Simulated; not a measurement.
System: Si₇Ge.

Space group P-43m. The cell comes from a database of computed structures, not from a measurement.

```yaml
crystal:
  lattice:
    - [5.46540, 0.00000, 0.00000]
    - [0.00000, 5.46540, 0.00000]
    - [0.00000, 0.00000, 5.46540]
  atoms:
    - { symbol: Si, position: [0.25262, 0.25262, 0.25262] }
    - { symbol: Si, position: [0.00000, 0.50000, 0.50000] }
    - { symbol: Si, position: [0.50000, 0.50000, 0.00000] }
    - { symbol: Si, position: [0.50000, 0.00000, 0.50000] }
    - { symbol: Si, position: [0.74738, 0.25262, 0.74738] }
    - { symbol: Si, position: [0.74738, 0.74738, 0.25262] }
    - { symbol: Si, position: [0.25262, 0.74738, 0.74738] }
    - { symbol: Ge, position: [0.00000, 0.00000, 0.00000] }
```

Theory: DFT PBE, scalar-relativistic, plane waves, PAW.

### Which states lie at the band edges, or at the Fermi level if it is a metal?

It is gapped, with a Kohn–Sham gap of 0.40 eV at the computed k-points. The top of the valence band: Si 3p (85 %) and Ge 4p (15 %) by Löwdin projection on a minimal orbital set; in space Si about 85 % and Ge about 15 %. The bottom of the conduction band: Si 3p (60 %), Si 3s (25 %) and Ge 4s (10 %) by Löwdin projection on a minimal orbital set; in space Si about 85 % and Ge about 15 %.

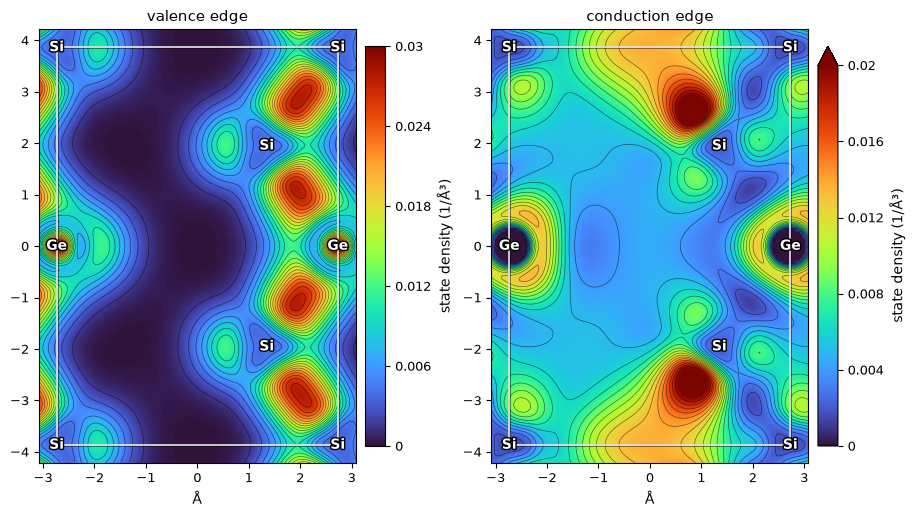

Computed densities of these states (windows −0.6 to 0.0 eV and +0.4 to +1.0 eV about the valence-band maximum) on the (011) plane of the conventional cell.

In a PAW calculation such maps are meaningful between the atoms, not at the nuclei.

Run time: 5.5 s on 2 threads of Intel(R) Xeon(R) Platinum 8259CL CPU @ 2.50GHz (Skylake/Cascade Lake), on a shared host, peak memory 0.49 GiB.
